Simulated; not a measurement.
# PbCl2: a trial structure relaxed, part 2 of 3

Where does PbCl2 go from the start given, structure listed in a database for this formula (Pnma, No. 62)?

DFT PBE, scalar-relativistic, plane waves, PAW. Earlier steps stand in the parts before.

### 3 Full relaxation

Contents of input.yaml:

```yaml
crystal:
  lattice:
    - [7.67151188, 0.0, 0.0]
    - [0.0, 4.54802648, 0.0]
    - [0.0, 0.0, 9.17110966]
  atoms:
    - { symbol: Pb, position: [0.26365269, 0.25, 0.90944598] }
    - { symbol: Pb, position: [0.73634731, 0.75, 0.09055402] }
    - { symbol: Pb, position: [0.76365269, 0.25, 0.59055402] }
    - { symbol: Pb, position: [0.23634731, 0.75, 0.40944598] }
    - { symbol: Cl, position: [0.48276899, 0.25, 0.15764769] }
    - { symbol: Cl, position: [0.51723101, 0.75, 0.84235231] }
    - { symbol: Cl, position: [0.98276899, 0.25, 0.34235231] }
    - { symbol: Cl, position: [0.01723101, 0.75, 0.65764769] }
    - { symbol: Cl, position: [0.64146135, 0.75, 0.42262662] }
    - { symbol: Cl, position: [0.35853865, 0.25, 0.57737338] }
    - { symbol: Cl, position: [0.14146135, 0.75, 0.07737338] }
    - { symbol: Cl, position: [0.85853865, 0.25, 0.92262662] }
basis:
  ecutwfc: 420
kpoints:
  mp_grid: { grid: [4, 6, 4] }
hamiltonian:
  xc: pbe
scf:
  occupations: { method: gaussian, width: 0.02 }
output:
  forces: true
  stress: true
  eigenvalues: true
relax:
  adjacent_minimum: "off"
  f_tol: 0.01
  max_steps: 80
  cell: { stress_tol: 0.05 }
```

The run is started by

```console
$ dft run input.yaml --threads 1 --pin off --max-ram 2560MiB --backend cpu --events-out ev --progress --plain --runs-dir out
```

Log:

```text
Warning: RAYON_NUM_THREADS=1 ignored (pool sized by the plan → 1); use --threads N
Engine: dft, aarch64-unknown-linux-gnu
Pseudopotentials: kind: paw
Pseudopotential: Pb, paw, valence charge 14, recommended cutoff 420 eV (normal), Pb.paw
Pseudopotential: Cl, paw, valence charge 7, recommended cutoff 420 eV (normal), Cl.paw
Functional definition: PBE
  parameter kappa = 0.804
  parameter beta = 0.06672455060314922
  exchange = pbe_x(kappa = kappa, mu = beta*pi^2/3)
  correlation = pbe_c(beta = beta)
Crystal: 12 atoms, lattice volume = 319.982 Å³
Basis set: ecut = 420 eV, 6241 PW (Γ), exchange–correlation on 108×64×128 points (8 copies of the dense FFT grid, shifted against one another)
Bands: 68, of which v1, the nominal top of the filled ones, is band 56 counted from 1 (55 counted from 0)
Symmetry: 8 space group operations
Space group: Pnma (ITA 62), of the structure as read, at distance tolerance 6.8e-5 Å
k-points: 36 of 96
Non-local potential: Pb, projectors of the file, l = 0: 2, l = 1: 2, l = 2: 2, l = 3: 2
Non-local potential: Cl, projectors of the file, l = 0: 2, l = 1: 2, l = 2: 2
PAW form: soft (Blöchl's): semilocal exchange-correlation on the pseudo side does not see the compensation charge
PAW one-centre angular grid: Pb, 590 points (default); XC on 64 Gauss nodes
PAW one-centre angular grid: Cl, 110 points (default); XC on 64 Gauss nodes
Initial density: superposition of atomic densities (neutral atoms: chi_scale 0, normalization atom), corrected by the library's trained network
Initial wavefunctions: pseudopotential atomic-orbital guess
Functional: x = pbe(κ = 0.804, μ = 0.2195149727645171), c = pbe(β = 0.06672455060314922)
SCF iter   1: F=—  HF=-56275.504288 eV  |F-HF|=—  |Δ(HF+E_count)|=         —  Δρ=8.43e-4  dr2=1.47e-3  ethr=1.77e-3  ⟨swp⟩=8.6  Hψ=11048  notcnv=0  defer=1
preconditioner: auto → Resta (q_TF=auto, 2.290 Å⁻¹)  ε∞=3.7  [insulator: Δε(μ)=3.872 eV  Ē_g=13.420 eV  σ=0.020 eV  W_gap=1.00  n_scr=72 (ndim 8)  ℏωp=22.0 eV  f_vac=0.008  D(μ)=0.00/eV (n_scr^D=0)  ε∞_Penn≈3.7]
SCF iter   2: F=—  HF=-56275.501323 eV  |F-HF|=—  |Δ(HF+E_count)|=   2.96e-3  Δρ=4.69e-4  dr2=4.86e-4  ethr=1.31e-6  ⟨swp⟩=2.1  Hψ=5032  notcnv=0  defer=145
SCF iter   3: F=—  HF=-56275.501691 eV  |F-HF|=—  |Δ(HF+E_count)|=   3.68e-4  Δρ=2.03e-4  dr2=7.48e-5  ethr=4.34e-7  ⟨swp⟩=2.0  Hψ=3244  notcnv=0  defer=145
SCF iter   4: F=—  HF=-56275.502203 eV  |F-HF|=—  |Δ(HF+E_count)|=   5.12e-4  Δρ=3.92e-5  dr2=4.47e-6  ethr=6.68e-8  ⟨swp⟩=2.0  Hψ=3532  notcnv=0  defer=145
SCF iter   5: F=—  HF=-56275.502212 eV  |F-HF|=—  |Δ(HF+E_count)|=   8.66e-6  Δρ=1.26e-5  dr2=5.50e-7  ethr=3.99e-9  ⟨swp⟩=2.2  Hψ=3712  notcnv=0  defer=145
SCF iter   6: F=-56275.502212 eV  HF=-56275.502212 eV  |F-HF|=1.47e-8  |Δ(HF+E_count)|=   4.05e-7  Δρ=2.28e-6  dr2=2.31e-8  ethr=8.93e-11  ⟨swp⟩=9.2  Hψ=11552  notcnv=0
SCF 1 converged in 6 iterations: F = -56275.502212 eV  dr2 = 2.31e-8
relax step   1: F+E_penalty+E_count = -56275.50221240 eV  Δ(F+E_penalty+E_count) = +0.000e0 eV  max|allowed force component| = 4.499e-2 eV/Å  Δτ_max = 0.0000 Å  P = +1.279 GPa  Ω = 319.982 Å³  (6 SCF iters, dr2 threshold 1.00e-7 eV, accepted)
Crystal: 12 atoms, lattice volume = 334.707 Å³
Basis set: ecut = 420 eV, 6543 PW (Γ), exchange–correlation on 108×64×128 points (8 copies of the dense FFT grid, shifted against one another)
Initial density: handed on by an earlier stage of this run
Initial wavefunctions: those handed on with the density
iter 1 solved again at ethr=1.59e-5 eV; its pass at ethr=3.10e-3 eV (dr2=1.78e-2 eV) is discarded
SCF iter   1: F=—  HF=-56275.557809 eV  |F-HF|=—  |Δ(HF+E_count)|=         —  Δρ=2.03e-3  dr2=1.61e-2  ethr=1.59e-5  ⟨swp⟩=2.7  Hψ=12915  notcnv=0
preconditioner: auto → Resta (q_TF=auto, 2.273 Å⁻¹)  ε∞=3.6  [insulator: Δε(μ)=3.840 eV  Ē_g=13.271 eV  σ=0.020 eV  W_gap=1.00  n_scr=72 (ndim 8)  ℏωp=21.5 eV  f_vac=0.021  D(μ)=0.00/eV (n_scr^D=0)  ε∞_Penn≈3.6]
SCF iter   2: F=—  HF=-56275.554937 eV  |F-HF|=—  |Δ(HF+E_count)|=   2.87e-3  Δρ=1.08e-3  dr2=3.98e-3  ethr=1.44e-5  ⟨swp⟩=2.5  Hψ=3882  notcnv=0
SCF iter   3: F=—  HF=-56275.554530 eV  |F-HF|=—  |Δ(HF+E_count)|=   4.07e-4  Δρ=2.17e-4  dr2=2.29e-4  ethr=3.56e-6  ⟨swp⟩=2.3  Hψ=4418  notcnv=0
SCF iter   4: F=—  HF=-56275.554975 eV  |F-HF|=—  |Δ(HF+E_count)|=   4.45e-4  Δρ=5.13e-5  dr2=1.06e-5  ethr=2.04e-7  ⟨swp⟩=2.1  Hψ=3567  notcnv=0
SCF iter   5: F=-56275.554990 eV  HF=-56275.554989 eV  |F-HF|=8.84e-7  |Δ(HF+E_count)|=   1.39e-5  Δρ=1.55e-5  dr2=1.04e-6  ethr=1.07e-9  ⟨swp⟩=6.5  Hψ=10977  notcnv=0
SCF 2 converged in 5 iterations: F = -56275.554990 eV  dr2 = 1.04e-6
relax step   2: F+E_penalty+E_count = -56275.55498970 eV  Δ(F+E_penalty+E_count) = -5.278e-2 eV  max|allowed force component| = 7.301e-2 eV/Å  Δτ_max = 0.0416 Å  P = -0.226 GPa  Ω = 334.707 Å³  energy of the carried Pulay correction = -1.020e-3 eV  (5 SCF iters, dr2 threshold 1.20e-6 eV, accepted)
Crystal: 12 atoms, lattice volume = 335.182 Å³
iter 1 solved again at ethr=2.67e-6 eV; its pass at ethr=3.10e-3 eV (dr2=2.99e-3 eV) is discarded
SCF iter   1: F=—  HF=-56275.561997 eV  |F-HF|=—  |Δ(HF+E_count)|=         —  Δρ=1.25e-3  dr2=3.34e-3  ethr=2.67e-6  ⟨swp⟩=2.9  Hψ=11630  notcnv=0
preconditioner: auto → Resta (q_TF=auto, 2.273 Å⁻¹)  ε∞=3.6  [insulator: Δε(μ)=3.778 eV  Ē_g=13.289 eV  σ=0.020 eV  W_gap=1.00  n_scr=72 (ndim 8)  ℏωp=21.5 eV  f_vac=0.018  D(μ)=0.00/eV (n_scr^D=0)  ε∞_Penn≈3.6]
SCF iter   2: F=—  HF=-56275.561747 eV  |F-HF|=—  |Δ(HF+E_count)|=   2.50e-4  Δρ=6.42e-4  dr2=7.33e-4  ethr=2.67e-6  ⟨swp⟩=2.0  Hψ=4392  notcnv=0
SCF iter   3: F=—  HF=-56275.561864 eV  |F-HF|=—  |Δ(HF+E_count)|=   1.17e-4  Δρ=1.25e-4  dr2=4.96e-5  ethr=6.55e-7  ⟨swp⟩=2.0  Hψ=4297  notcnv=0
SCF iter   4: F=—  HF=-56275.562239 eV  |F-HF|=—  |Δ(HF+E_count)|=   3.75e-4  Δρ=2.11e-5  dr2=2.41e-6  ethr=4.43e-8  ⟨swp⟩=2.3  Hψ=3781  notcnv=0
SCF iter   5: F=-56275.562240 eV  HF=-56275.562240 eV  |F-HF|=1.28e-8  |Δ(HF+E_count)|=   1.74e-6  Δρ=7.61e-6  dr2=3.16e-7  ethr=2.97e-10  ⟨swp⟩=6.7  Hψ=10893  notcnv=0
SCF 3 converged in 5 iterations: F = -56275.562240 eV  dr2 = 3.16e-7
relax step   3: F+E_penalty+E_count = -56275.56224025 eV  Δ(F+E_penalty+E_count) = -7.251e-3 eV  max|allowed force component| = 4.225e-2 eV/Å  Δτ_max = 0.0285 Å  P = -0.086 GPa  Ω = 335.182 Å³  energy of the carried Pulay correction = -1.052e-3 eV  (5 SCF iters, dr2 threshold 3.33e-7 eV, accepted)
[... 11 lines left out ...]
relax step   4: F+E_penalty+E_count = -56275.56600992 eV  Δ(F+E_penalty+E_count) = -3.770e-3 eV  max|allowed force component| = 4.064e-2 eV/Å  Δτ_max = 0.0354 Å  P = +0.036 GPa  Ω = 337.210 Å³  energy of the carried Pulay correction = -1.189e-3 eV  (6 SCF iters, dr2 threshold 1.12e-7 eV, accepted)
[... 11 lines left out ...]
relax step   5: F+E_penalty+E_count = -56275.56611367 eV  Δ(F+E_penalty+E_count) = -1.038e-4 eV  max|allowed force component| = 2.626e-2 eV/Å  Δτ_max = 0.0292 Å  P = +0.064 GPa  Ω = 337.528 Å³  energy of the carried Pulay correction = -1.210e-3 eV  (6 SCF iters, dr2 threshold 1.03e-7 eV, accepted)
[... 11 lines left out ...]
relax step   6: F+E_penalty+E_count = -56275.56736060 eV  Δ(F+E_penalty+E_count) = -1.247e-3 eV  max|allowed force component| = 1.358e-2 eV/Å  Δτ_max = 0.0141 Å  P = +0.025 GPa  Ω = 338.429 Å³  energy of the carried Pulay correction = -1.270e-3 eV  (6 SCF iters, dr2 threshold 4.37e-8 eV, accepted)
[... 11 lines left out ...]
relax step   7: F+E_penalty+E_count = -56275.56760493 eV  Δ(F+E_penalty+E_count) = -2.443e-4 eV  max|allowed force component| = 2.146e-3 eV/Å  Δτ_max = 0.0060 Å  P = +0.002 GPa  Ω = 338.548 Å³  energy of the carried Pulay correction = -1.278e-3 eV  (6 SCF iters, dr2 threshold 1.15e-8 eV, accepted)
Initial wavefunctions: pseudopotential atomic-orbital guess (no wavefunctions were taken with the density)
iter 1 solved again at ethr=1.35e-7 eV; its pass at ethr=3.10e-3 eV (dr2=1.52e-4 eV) is discarded
SCF iter   1: F=—  HF=-56275.568631 eV  |F-HF|=—  |Δ(HF+E_count)|=         —  Δρ=6.39e-5  dr2=2.40e-6  ethr=1.35e-7  ⟨swp⟩=3.0  Hψ=18043  notcnv=0
SCF iter   2: F=—  HF=-56275.568968 eV  |F-HF|=—  |Δ(HF+E_count)|=   3.37e-4  Δρ=3.20e-5  dr2=5.15e-7  ethr=2.14e-9  ⟨swp⟩=2.0  Hψ=4368  notcnv=0
SCF iter   3: F=—  HF=-56275.568981 eV  |F-HF|=—  |Δ(HF+E_count)|=   1.30e-5  Δρ=4.28e-6  dr2=1.49e-8  ethr=4.60e-10  ⟨swp⟩=2.0  Hψ=3625  notcnv=0
SCF iter   4: F=—  HF=-56275.568981 eV  |F-HF|=—  |Δ(HF+E_count)|=   1.62e-7  Δρ=3.67e-7  dr2=6.31e-10  ethr=1.33e-11  ⟨swp⟩=2.0  Hψ=4463  notcnv=0
SCF iter   5: F=-56275.568981 eV  HF=-56275.568981 eV  |F-HF|=1.46e-10  |Δ(HF+E_count)|=  1.60e-10  Δρ=1.07e-7  dr2=3.37e-11  ethr=1.00e-12  ⟨swp⟩=4.2  Hψ=7991  notcnv=0
SCF 8 converged in 5 iterations: F = -56275.568981 eV  dr2 = 3.37e-11
relax step   8: F+E_penalty+E_count = -56275.56898128 eV  Δ(F+E_penalty+E_count) = -1.376e-3 eV  max|allowed force component| = 2.162e-3 eV/Å  Δτ_max = 0.0000 Å  P = +0.003 GPa  Ω = 338.548 Å³  stress off target by 6.52e-3 GPa  SCF on the basis re-selected at this cell (its energy is not comparable with the rows above)  (5 SCF iters)
basis re-selected at this cell: Δ(F+E_penalty+E_count) = -1.376e-3 eV, ΔP = +0.001 GPa vs the last step (what re-selecting the basis moved, of the pressure what is left beyond the Pulay correction that the steps carried, after the strain that the cell walked since its last selection, with what the two solves' SCF thresholds leave and, on support functions, any second-order correction that the steps lacked; it is no measure of the basis error at this ecutwfc). This SCF's stress stands 6.52e-3 GPa from its target on what of the cell is left free (relax.cell.stress_tol is 5.00e-2 GPa) and its largest allowed force component is 2.16e-3 eV/Å (relax.f_tol is 1.00e-2 eV/Å): within both
SCF converged after 5 iterations
Free energy (F): -56275.568981 eV
Harris-Foulkes:  -56275.568981 eV  (|F-HF|=1.46e-10)
Internal energy: -56275.568981 eV  (E = F + TS)
E sigma→0 (E₀):  -56275.568981 eV
Fermi energy:    5.591395 eV
--- Per-component energies (eV) ---
  E_band       = -514.132901
  E_kinetic    = 2427.086705
  E_local      = -6851.539947  (includes V_loc(G=0)·N_el)
  E_nonlocal   = 1628.049978
  E_hartree    = 2537.942246
  E_xc         = -1740.405925
  E_vxc        = -1504.741708  (∫ρ·V_xc dr)
  E_paw        = -46882.101653  (= ΣΔE_a)
  E_vpaw       = -1288.873556  (= ΣTr[D̂ρ^β])
  E_aug_tail   = 0.000916  (compensation charges beyond the density's cutoff)
  E_ewald      = -7394.601302
  E_smearing   = -0.000000  (= −TS)
  E_closure    = -0.000000  (closes the sum)
  Σ components = -56275.568981   (vs F -56275.568981, Δ=0.00e0)
--- Forces (eV/Å), atoms counted from 1 ---
  atom   1  Pb     0.00134414    -0.00000000     0.00120761
  atom   2  Pb    -0.00134414     0.00000000    -0.00120761
  atom   3  Pb     0.00134414    -0.00000000    -0.00120761
  atom   4  Pb    -0.00134414     0.00000000     0.00120761
  atom   5  Cl    -0.00216173    -0.00000000     0.00006805
  atom   6  Cl     0.00216173     0.00000000    -0.00006805
  atom   7  Cl    -0.00216173     0.00000000    -0.00006805
  atom   8  Cl     0.00216173    -0.00000000     0.00006805
  atom   9  Cl     0.00007415    -0.00000000    -0.00061803
  atom  10  Cl    -0.00007415     0.00000000     0.00061803
  atom  11  Cl     0.00007415    -0.00000000     0.00061803
  atom  12  Cl    -0.00007415     0.00000000    -0.00061803
  max |Σ_I F_I| component: 1.04e-17 eV/Å
--- Stress (GPa, compression-positive) ---
        0.003962      -0.000000      -0.000000
       -0.000000       0.006521      -0.000000
       -0.000000      -0.000000      -0.002607
  P = ⅓ Tr σ = 0.0026 GPa (0.026 kbar)
--- Band table (eV; the first three rows and the last of 36) ---
  k-point 0: bands = ["-11.6588", "-11.6522", "-11.5994", "-11.5977", "-11.5893", "-11.5797", "-11.5757", "-11.5724", "-11.5706", "-11.5698", "-11.5693", "-11.5681", "-11.5658", "-11.5645", "-11.5635", "-11.5565", "-11.5555", "-11.5530", "-11.5433", "-11.5429", "-9.9412", "-9.6207", "-9.3617", "-9.3414", "-9.1540", "-9.1249", "-9.0727", "-8.9331", "-2.9137", "-2.6947", "-2.3053", "-1.6816", "1.2147", "1.2153", "1.2810", "1.7316", "1.7609", "1.8855", "2.2181", "2.2438", "2.3725", "2.3971", "2.4064", "2.5658", "2.5958", "2.8207", "2.8392", "2.8579", "2.8589", "2.8860", "2.9651", "3.1278", "3.1412", "3.4504", "3.4926", "3.5651", "7.8039", "7.8039", "7.9406", "8.1493", "8.4771", "8.5013", "8.5478", "8.5675", "8.8494", "9.0557", "9.3536", "9.7327"]
  k-point 1: bands = ["-11.6577", "-11.6531", "-11.5992", "-11.5980", "-11.5883", "-11.5819", "-11.5741", "-11.5720", "-11.5706", "-11.5702", "-11.5688", "-11.5676", "-11.5663", "-11.5640", "-11.5637", "-11.5580", "-11.5551", "-11.5534", "-11.5433", "-11.5430", "-9.9083", "-9.6952", "-9.3429", "-9.2790", "-9.2098", "-9.1386", "-9.0308", "-8.9449", "-2.8954", "-2.7378", "-2.2052", "-1.7664", "1.1826", "1.2065", "1.2714", "1.6371", "1.8184", "1.9894", "2.1208", "2.2995", "2.3806", "2.3953", "2.4903", "2.5054", "2.5158", "2.7870", "2.8476", "2.8814", "2.9066", "2.9520", "2.9703", "3.1717", "3.1987", "3.3613", "3.4522", "3.5931", "7.7436", "7.7587", "8.1054", "8.1693", "8.3754", "8.4100", "8.4298", "8.5603", "9.0599", "9.1838", "9.2624", "9.6514"]
  k-point 2: bands = ["-11.6553", "-11.6553", "-11.5985", "-11.5985", "-11.5855", "-11.5855", "-11.5719", "-11.5719", "-11.5711", "-11.5711", "-11.5675", "-11.5675", "-11.5657", "-11.5657", "-11.5612", "-11.5612", "-11.5543", "-11.5543", "-11.5432", "-11.5432", "-9.8172", "-9.8172", "-9.2863", "-9.2863", "-9.1922", "-9.1922", "-8.9790", "-8.9790", "-2.8283", "-2.8283", "-1.9790", "-1.9790", "1.1509", "1.1509", "1.4276", "1.4276", "1.9660", "1.9660", "2.2243", "2.2243", "2.3935", "2.3935", "2.4202", "2.4202", "2.6717", "2.6717", "2.8805", "2.8805", "2.9500", "2.9500", "3.0762", "3.0762", "3.3435", "3.3435", "3.4845", "3.4845", "7.7007", "7.7007", "8.2281", "8.2281", "8.3701", "8.3701", "8.4114", "8.4114", "9.2017", "9.2017", "9.4001", "9.4001"]
  k-point 35: bands = ["-11.6545", "-11.6545", "-11.6545", "-11.6545", "-11.5975", "-11.5975", "-11.5975", "-11.5975", "-11.5634", "-11.5634", "-11.5634", "-11.5634", "-11.5557", "-11.5557", "-11.5557", "-11.5557", "-11.5485", "-11.5485", "-11.5485", "-11.5485", "-9.3299", "-9.3299", "-9.3299", "-9.3299", "-9.1165", "-9.1165", "-9.1165", "-9.1165", "-2.7545", "-2.7545", "-2.7545", "-2.7545", "1.0849", "1.0849", "1.0849", "1.0849", "1.7428", "1.7428", "1.7428", "1.7428", "2.0915", "2.0915", "2.0915", "2.0915", "2.9581", "2.9581", "2.9581", "2.9581", "3.1121", "3.1121", "3.1121", "3.1121", "3.4433", "3.4433", "3.4433", "3.4433", "8.1205", "8.1205", "8.1205", "8.1205", "9.1485", "9.1485", "9.1485", "9.1485", "9.5126", "9.5126", "9.5126", "9.5126"]
--- Relaxed structure (7 steps of the walk, 7 accepted, 1 SCFs on fresh bases) ---
  F+E_penalty+E_count = -56275.56898128 eV   max|allowed force component| = 2.162e-3 eV/Å   (the final SCF, on the basis selected at the relaxed cell)
  cell:  # Å, volume = 338.5480 Å³
    - [7.799752206402182, 0.0, 0.0]
    - [0.0, 4.579859739033974, 0.0]
    - [0.0, 0.0, 9.477358461181295]
  atoms:
    - { symbol: Pb, position: [0.26504278244887886, 0.25, 0.9212370739939869] }
    - { symbol: Pb, position: [0.7349572175511211, 0.75, 0.07876292600601284] }
    - { symbol: Pb, position: [0.7650427824488787, 0.25, 0.5787629260060128] }
    - { symbol: Pb, position: [0.23495721755112114, 0.75, 0.4212370739939871] }
    - { symbol: Cl, position: [0.4920250586367292, 0.25, 0.1521155027826873] }
    - { symbol: Cl, position: [0.5079749413632707, 0.75, 0.8478844972173126] }
    - { symbol: Cl, position: [0.9920250586367292, 0.25, 0.3478844972173126] }
    - { symbol: Cl, position: [0.007974941363270713, 0.75, 0.6521155027826872] }
    - { symbol: Cl, position: [0.6414909970075133, 0.75, 0.41527951192557494] }
    - { symbol: Cl, position: [0.3585090029924865, 0.25, 0.5847204880744251] }
    - { symbol: Cl, position: [0.14149099700751352, 0.75, 0.08472048807442513] }
    - { symbol: Cl, position: [0.8585090029924864, 0.25, 0.9152795119255748] }
```

Run time: 6.7 min. Hardware: 1 thread of Arm Neoverse V1, shared host; peak memory 0.85 GiB.

Relaxation path:

```csv
step,energy from step 1 (eV/cell),largest force component (eV/Å),pressure (GPa),volume (Å³)
1,0.0000,0.0450,1.28,319.98
2,-0.0528,0.0730,-0.23,334.71
3,-0.0600,0.0422,-0.09,335.18
4,-0.0638,0.0406,0.04,337.21
5,-0.0639,0.0263,0.06,337.53
6,-0.0651,0.0136,0.02,338.43
7,-0.0654,0.0021,0.00,338.55
8,-0.0668,0.0022,0.00,338.55
```

Step 1 is the start. Step 8 repeats the geometry before it on a plane-wave basis chosen anew for that cell, so its energy need not be comparable with the rows above.

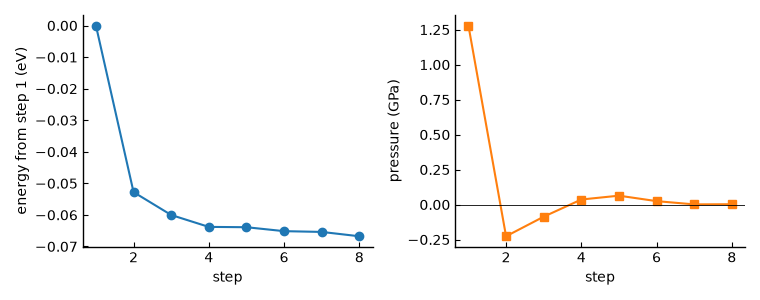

Energy and pressure along the relaxation.

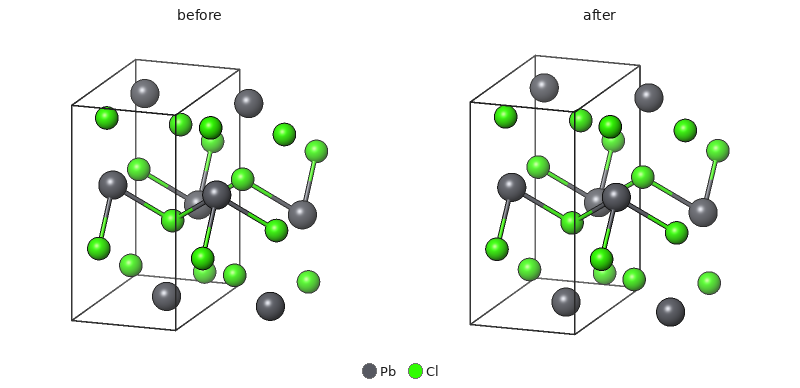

The structure before (left) and after (right) the relaxation, drawn at the same scale.

|  | before | after | change |
| --- | --- | --- | --- |
| a (Å) | 7.672 | 7.800 | +1.7 % |
| b (Å) | 4.548 | 4.580 | +0.7 % |
| c (Å) | 9.171 | 9.477 | +3.3 % |
| volume (Å³/atom) | 26.67 | 28.21 | +5.8 % |
| shortest distance (Å) | 2.830 | 2.815 | -0.5 % |
| space group (0.01 Å) | Pnma | Pnma | same |

The run keeps the 8 symmetry operations of the start, so it could not have lowered the symmetry.

(Continued in part 3 of 3.)
